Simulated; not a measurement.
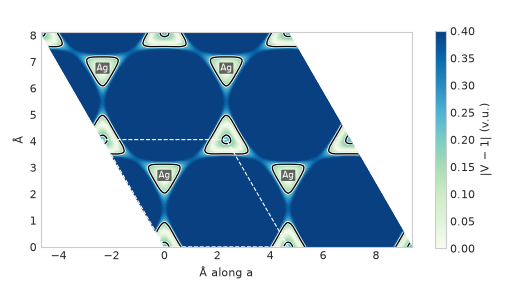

Bond-valence mismatch |V − 1| for Ag+ in AgI (P6_3mc, No. 186) on the section z = 0.002 (parallel to a and b; the dashed line is one cell); the black line is the 0.2 v.u. contour, and values above the scale's top are cut off.

At each point the valence sum V of an Ag+ ion is computed from the anions within 5 Å (s = exp((R0 − d)/b), R0 fitted to published crystal structures with b = 0.37 Å; R0: Ag+–I 2.343 Å). The other Ag+ ions are ignored. This is an empirical screen for pathways, not an energy calculation.

Source of the atomic positions: the end point of a relaxation with the program, DFT, HSE06, plane waves, PAW.

```xyz
4
Lattice="4.6817 0.0000 0.0000 -2.3408 4.0545 0.0000 0.0000 0.0000 7.6483" Properties=species:S:1:pos:R:3 pbc="T T T"
Ag    0.0000    2.7030    0.0184
Ag    2.3408    1.3515    3.8426
I     0.0000    2.7030    2.8872
I     2.3408    1.3515    6.7113
```

**In the whole crystal, how are the regions below 0.2 v.u. connected (counting the regions that come within 0.6 Å of a Ag site)?**

The regions form a three-dimensional network.

**At which mismatch do paths open?**

From a mismatch of about 0.15 v.u. the regions form a three-dimensional network. These are grid estimates, good to about 0.1 v.u.

**What is the valence sum at the Ag sites themselves?**

0.97 v.u., against the formal 1.

Time and hardware: the HSE06 relaxation behind this (4 atoms in its input) took 74 s on one NVIDIA H100 GPU, with 2 threads of AMD EPYC 7R13 (Zen 3). The host was shared with other jobs. The program was a development build.
